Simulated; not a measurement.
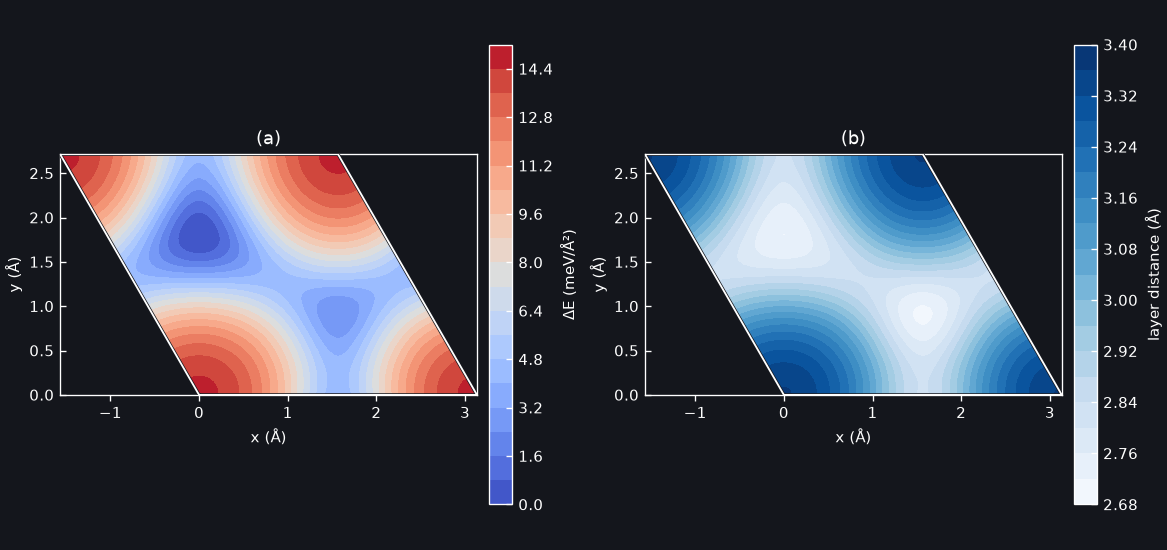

A bilayer of two MoS₂ sheets (1T type) (6 atoms in the cell). The upper layer of a bilayer is slid over the lower one; relaxed at each slide: the heights of all atoms; the origin of the map has S4 above S3. Places are given modulo a cell vector. The map is drawn in real space over the plane of the slide. The scan uses a 6 × 6 grid; 10 points were computed and 26 follow by symmetry. All energies are given in meV/Å² relative to the lowest grid point. The calculation used an electronic-structure code, DFT PBE+D3(BJ), scalar-relativistic, plane waves, PAW. Settings: cutoff 420 eV, k-mesh 12×12×1, gaussian smearing 0.1 eV, no spin polarisation.

Panel (a) is the energy and panel (b) the computed layer distance on the same grid.

In the figure: filled contours, the outline of one cell of the plane. Between grid points the surface is interpolated.

### How does the layer distance vary over the map, and what is it at the lowest grid point?

It runs from 2.71 Å at (4/6, 2/6) of the cell vectors to 3.36 Å at (0/6, 0/6) of the cell vectors. At the lowest grid point, (2/6, 4/6) of the cell vectors, it is 2.72 Å.

PAW datasets: the set soft_1.

The run behind this (6 atoms in its input) took 9.1 min (wall time) on one thread of AMD EPYC 9R45 (Zen 5). Command: `dft run input.yaml --threads 1 --pin off --max-ram 3072MiB --backend cpu --events-out ev --progress --plain --runs-dir out`. The host was shared, so the time is rough. The program was a development build.
